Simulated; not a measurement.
# Single-point calculation, with input and output: BaTiO$_{3}$

BaTiO$_{3}$ (Amm2, 10 atoms in the cell), computed with DFT, r2SCAN, plane waves, PAW, no spin polarisation.

The structure derives from an entry of the Crystallography Open Database. Figures and captions count atoms from 1; the log counts them from 0 in places.

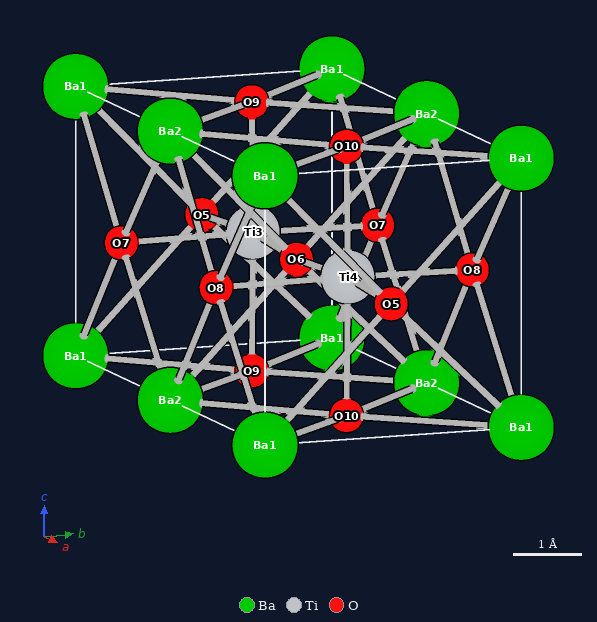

**Figure 1.** The input geometry (ball-and-stick view of the cell of the calculation, seen slightly off an axis; atoms are numbered from 1 in the order of the input).

**Results in brief**

```csv
quantity,value
outcome,converged
space group (tolerance 0.01 Å),Amm2 (38)
electrons treated,80
free energy,−20367.4829 eV
Fermi energy,10.522 eV
pressure,−7.20 GPa
largest force (length of the vector),0.355 eV/Å
hardware,"1 thread of Arm Neoverse V1, 24 GiB of memory available, shared host"
wall time,47 s
peak memory,0.84 GiB
```

Settings noted for this run: basis.ecutwfc set to 51.4 Ry (from 500). The cell is under a tension of 7.2 GPa at this level, so it is not at its volume of zero pressure.

**Input file**
```yaml
crystal:
  lattice:
    - [-8.06670129, 0.0, 0.0]
    - [0.0, -2.87212104, 2.88097921]
    - [0.0, 2.87212104, 2.88097921]
  atoms:
    - { symbol: Ba, position: [0.0, 0.0, 0.0] }
    - { symbol: Ba, position: [0.5, 0.0, 0.0] }
    - { symbol: Ti, position: [0.25, 0.5079, 0.5079] }
    - { symbol: Ti, position: [0.75, 0.5079, 0.5079] }
    - { symbol: O, position: [0.0, 0.4921, 0.4921] }
    - { symbol: O, position: [0.5, 0.4921, 0.4921] }
    - { symbol: O, position: [0.25, 0.99371, 0.50251] }
    - { symbol: O, position: [0.75, 0.99371, 0.50251] }
    - { symbol: O, position: [0.25, 0.50251, 0.99371] }
    - { symbol: O, position: [0.75, 0.50251, 0.99371] }
  symmetry: { tolerance: 0.0003 }
kpoints:
  mp_grid: { grid: [3, 5, 5], shift: [0, 0, 0] }
magnetization:
  spin_polarized: false
scf:
  occupations: { method: fermi_dirac }
hamiltonian:
  pseudopotentials: { kind: paw }
  xc: r2scan
basis:
  ecutwfc: "51.4 Ry"
output:
  forces: true
  stress: true
  eigenvalues: true
```

Launch command:
```bash
dft run input.yaml --threads 1 --pin off --max-ram 2560MiB --backend cpu --events-out ev --progress --plain --runs-dir out
```

**The program's output**
```
Engine: dft, aarch64-unknown-linux-gnu
Pseudopotentials: kind: paw
Pseudopotential: Ba, paw, valence charge 10, recommended cutoff 500 eV (meta_gga), Ba.paw
Pseudopotential: Ti, paw, valence charge 12, recommended cutoff 500 eV (meta_gga), Ti.paw
Pseudopotential: O, paw, valence charge 6, recommended cutoff 500 eV (meta_gga), O.paw
Functional definition: r2SCAN
  parameter k0 = 0.174
  parameter k1 = 0.065
  parameter a1 = 4.9479
  exchange = r2scan_x(k0 = k0, k1 = k1, a1 = a1)
  correlation = r2scan_c
Crystal: 10 atoms, lattice volume = 133.496 Å³
Basis set: ecut = 699.3326265218916 eV, 5603 PW (Γ), exchange–correlation on 288×144×144 points (64 copies of the dense FFT grid, shifted against one another)
Bands: 50, of which v1, the nominal top of the filled ones, is band 40 counted from 1 (39 counted from 0)
Symmetry: 8 space group operations
Space group: Amm2 (ITA 38), of the structure as read, at distance tolerance 1.5e-3 Å
k-points: 18 of 75 (time reversal used)
Non-local potential: Ba, projectors of the file, l = 0: 3, l = 1: 2, l = 2: 2, l = 3: 2
Non-local potential: Ti, projectors of the file, l = 0: 3, l = 1: 2, l = 2: 3, l = 3: 1
Non-local potential: O, projectors of the file, l = 0: 2, l = 1: 2, l = 2: 1
PAW form: soft (Blöchl's): semilocal exchange-correlation on the pseudo side does not see the compensation charge
PAW frozen core: Ba, regenerated for the run's functional (the file was generated under x = pbe(κ = 0.804, μ = 0.2195149727645171), c = pbe(β = 0.06672455060314922))
PAW frozen core: Ti, regenerated for the run's functional (the file was generated under x = pbe(κ = 0.804, μ = 0.2195149727645171), c = pbe(β = 0.06672455060314922))
PAW frozen core: O, regenerated for the run's functional (the file was generated under x = pbe(κ = 0.804, μ = 0.2195149727645171), c = pbe(β = 0.06672455060314922))
PAW one-centre angular grid: Ba, 302 points (default); XC on 160 Gauss nodes
PAW one-centre angular grid: Ti, 590 points (default); XC on 160 Gauss nodes
PAW one-centre angular grid: O, 302 points (default); XC on 160 Gauss nodes
Initial density: superposition of atomic densities (neutral atoms: chi_scale 0, normalization atom), corrected by the library's trained network
Initial wavefunctions: pseudopotential atomic-orbital guess
Functional: x = r2scan, c = r2scan; τ floored in thin density (d = 2e-4 eV/Å³)
SCF iter   1: F=—  HF=-20367.328265 eV  |F-HF|=—  |Δ(HF+E_count)|=         —  Δρ=2.21e-2  dr2=8.36e-1  dr2_τ=4.39e-1  ethr=1.77e-3  ⟨swp⟩=6.7  Hψ=3858  notcnv=0
preconditioner: auto → Resta (q_TF=auto, 2.505 Å⁻¹)  ε∞=5.1  [insulator: Δε(μ)=2.706 eV  Ē_g=12.662 eV  σ=0.100 eV  W_gap=1.00  n_scr=38 (ndim 8)  ℏωp=25.7 eV  f_vac=0.000  D(μ)=0.00/eV (n_scr^D=0)  ε∞_Penn≈5.1]
SCF iter   2: F=—  HF=-20367.502617 eV  |F-HF|=—  |Δ(HF+E_count)|=   1.74e-1  Δρ=1.23e-2  dr2=1.32e-1  dr2_τ=4.77e-2  ethr=1.04e-3  ⟨swp⟩=3.2  Hψ=1700  notcnv=0  defer=30
SCF iter   3: F=—  HF=-20367.484929 eV  |F-HF|=—  |Δ(HF+E_count)|=   1.77e-2  Δρ=3.78e-3  dr2=1.29e-2  dr2_τ=8.03e-4  ethr=1.66e-4  ⟨swp⟩=2.0  Hψ=1344  notcnv=0  defer=30
SCF iter   4: F=—  HF=-20367.483115 eV  |F-HF|=—  |Δ(HF+E_count)|=   1.81e-3  Δρ=1.56e-3  dr2=2.39e-3  dr2_τ=3.76e-4  ethr=1.61e-5  ⟨swp⟩=2.0  Hψ=1382  notcnv=0  defer=30
SCF iter   5: F=—  HF=-20367.482796 eV  |F-HF|=—  |Δ(HF+E_count)|=   3.19e-4  Δρ=3.19e-4  dr2=1.07e-4  dr2_τ=8.29e-6  ethr=2.99e-6  ⟨swp⟩=2.4  Hψ=1282  notcnv=0  defer=30
SCF iter   6: F=—  HF=-20367.482800 eV  |F-HF|=—  |Δ(HF+E_count)|=   4.63e-6  Δρ=7.51e-5  dr2=8.95e-6  dr2_τ=5.68e-7  ethr=1.34e-7  ⟨swp⟩=2.6  Hψ=1505  notcnv=0  defer=30
SCF iter   7: F=—  HF=-20367.482905 eV  |F-HF|=—  |Δ(HF+E_count)|=   1.04e-4  Δρ=3.15e-5  dr2=1.10e-6  dr2_τ=1.43e-7  ethr=1.12e-8  ⟨swp⟩=2.0  Hψ=1305  notcnv=0  defer=30
SCF iter   8: F=—  HF=-20367.482905 eV  |F-HF|=—  |Δ(HF+E_count)|=   1.57e-7  Δρ=9.59e-6  dr2=1.37e-7  dr2_τ=1.28e-8  ethr=1.37e-9  ⟨swp⟩=2.0  Hψ=1378  notcnv=0  defer=30
SCF iter   9: F=-20367.482905 eV  HF=-20367.482905 eV  |F-HF|=1.10e-9  |Δ(HF+E_count)|=   1.43e-8  Δρ=1.45e-6  dr2=2.56e-9  dr2_τ=1.39e-10  ethr=1.25e-10  ⟨swp⟩=8.7  Hψ=3295  notcnv=0
SCF 1 converged in 9 iterations: F = -20367.482905 eV  dr2 = 2.56e-9
  greatest PAW one-centre occupation: 0.999 electrons in one spin orbital (limit 2), on the Ti atom at site 3 (counted from 0), in its partial waves of l = 0
SCF converged after 9 iterations
Free energy (F): -20367.482905 eV
Harris-Foulkes:  -20367.482905 eV  (|F-HF|=1.10e-9)
Internal energy: -20367.482886 eV  (E = F + TS)
E sigma→0 (E₀):  -20367.482895 eV
Entropy (-TS):   -0.000019 eV (-0.002 meV/atom)
Fermi energy:    10.522163 eV
--- Per-component energies (eV) ---
  E_band       = -394.123749
  E_kinetic    = 1938.386541
  E_local      = -4285.347152  (includes V_loc(G=0)·N_el)
  E_nonlocal   = 397.579696
  E_hartree    = 1663.248296
  E_xc         = -948.309708
  E_vxc        = -1205.397340  (∫ρ·V_xc dr)
  E_paw        = -13568.253794  (= ΣΔE_a)
  E_vpaw       = -639.507620  (= ΣTr[D̂ρ^β])
  E_aug_tail   = 0.001419  (compensation charges beyond the density's cutoff)
  E_vtau       = 73.664656  (kinetic-family band-sum trace: ∫τ·v_τ [+ j·A + Jᵃ·Aᵃ] dr)
  E_ewald      = -5564.230456
  E_core_change = -0.557728  (= ΣΔE_core)
  E_smearing   = -0.000019  (= −TS)
  E_closure    = 0.000000  (closes the sum)
  Σ components = -20367.482905   (vs F -20367.482905, Δ=0.00e0)
--- Forces (eV/Å), atoms counted from 1 ---
  atom   1  Ba     0.00000000    -0.00000000     0.08967998
  atom   2  Ba     0.00000000    -0.00000000     0.08967998
  atom   3  Ti     0.00000000    -0.00000000     0.35525698
  atom   4  Ti     0.00000000    -0.00000000     0.35525698
  atom   5  O      0.00000000    -0.00000000     0.13147201
  atom   6  O      0.00000000    -0.00000000     0.13147201
  atom   7  O      0.00000000     0.12726994    -0.28820584
  atom   8  O      0.00000000     0.12726994    -0.28820584
  atom   9  O      0.00000000    -0.12726994    -0.28820584
  atom  10  O      0.00000000    -0.12726994    -0.28820584
  max |Σ_I F_I| component: 5.41e-6 eV/Å
--- Stress (GPa, compression-positive) ---
       -6.610628       0.000000      -0.000000
        0.000000      -7.145754       0.000000
       -0.000000       0.000000      -7.832710
  P = ⅓ Tr σ = -7.1964 GPa (-71.964 kbar)
--- Band table (eV; the first three rows and the last of 18) ---
  k-point 0: bands = ["-49.5782", "-49.5774", "-24.7441", "-24.7020", "-24.7004", "-24.7003", "-24.6986", "-24.6951", "-15.9774", "-15.8668", "-8.4455", "-8.3006", "-7.6693", "-7.6532", "-7.6251", "-7.4139", "-0.7562", "-0.7493", "-0.7300", "-0.5970", "-0.5887", "-0.4285", "5.4361", "6.7456", "6.7479", "7.0901", "7.0980", "7.1039", "7.5168", "7.5992", "7.6947", "7.7187", "8.3047", "8.3460", "8.3574", "8.6706", "8.7094", "9.2020", "9.2285", "9.2567", "11.5462", "11.5687", "11.6352", "11.6731", "13.1230", "13.1534", "13.4403", "13.4474", "13.4952", "15.0425"]
  k-point 1: bands = ["-49.5780", "-49.5772", "-24.7432", "-24.7166", "-24.7145", "-24.7006", "-24.6988", "-24.6945", "-15.9420", "-15.8440", "-8.3245", "-8.2904", "-7.6585", "-7.6097", "-7.6013", "-7.4755", "-0.7035", "-0.6800", "-0.6786", "-0.6354", "-0.5739", "-0.5342", "5.3866", "6.4261", "6.4757", "6.5315", "6.7904", "7.0039", "7.0207", "7.3733", "7.9596", "7.9766", "8.0315", "8.1405", "8.2286", "8.4208", "8.4936", "8.7598", "8.9953", "9.0363", "11.6220", "12.1517", "12.1781", "12.2116", "13.1419", "13.2209", "13.4830", "13.9596", "14.3374", "15.6720"]
  k-point 2: bands = ["-49.5776", "-49.5768", "-24.7418", "-24.7412", "-24.7386", "-24.6997", "-24.6980", "-24.6936", "-15.8833", "-15.8065", "-8.4429", "-8.0038", "-7.6429", "-7.5875", "-7.5770", "-7.4394", "-0.7963", "-0.7918", "-0.6202", "-0.5957", "-0.4485", "-0.4366", "5.2478", "5.6508", "5.6881", "5.7308", "6.7771", "6.8058", "6.8938", "6.9809", "7.5910", "7.7053", "7.7213", "7.7702", "7.8489", "8.4852", "8.5155", "8.7297", "8.7665", "9.3303", "11.6809", "12.9592", "12.9736", "12.9823", "13.1548", "13.4834", "13.4848", "14.2350", "15.3005", "16.7676"]
  k-point 17: bands = ["-49.5768", "-49.5764", "-24.7394", "-24.7383", "-24.7377", "-24.7367", "-24.7282", "-24.7043", "-15.8030", "-15.7712", "-7.9571", "-7.7031", "-7.5827", "-7.5351", "-7.5251", "-7.4926", "-1.2098", "-1.1635", "-0.9610", "-0.9210", "-0.8993", "-0.6015", "5.3261", "5.3842", "5.8056", "5.8145", "5.9609", "6.1115", "6.6471", "6.7686", "7.0457", "7.0673", "7.0692", "7.3187", "8.5732", "8.7025", "9.0560", "9.0942", "9.2461", "9.2685", "13.1144", "13.1393", "13.4284", "13.4527", "13.4686", "13.5337", "15.0957", "16.3497", "16.6989", "16.7589"]
```

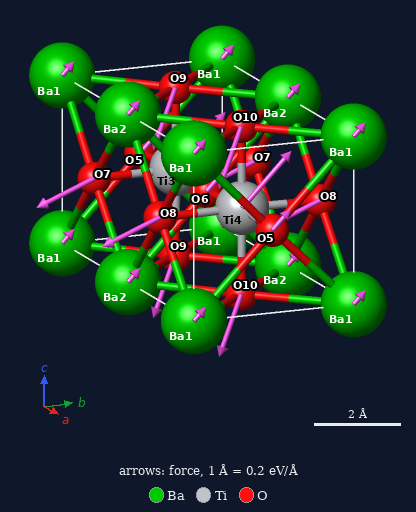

**Figure 2.** Forces on the atoms as pink arrows (ball-and-stick view of the cell of the calculation, seen slightly off an axis; atoms are numbered from 1 in the order of the input). The largest act on Ti3, Ti4 (0.36 eV/Å); O7, O8, O9, O10 (0.32 eV/Å); O5, O6 (0.13 eV/Å). The geometry is not a stationary point of this energy.
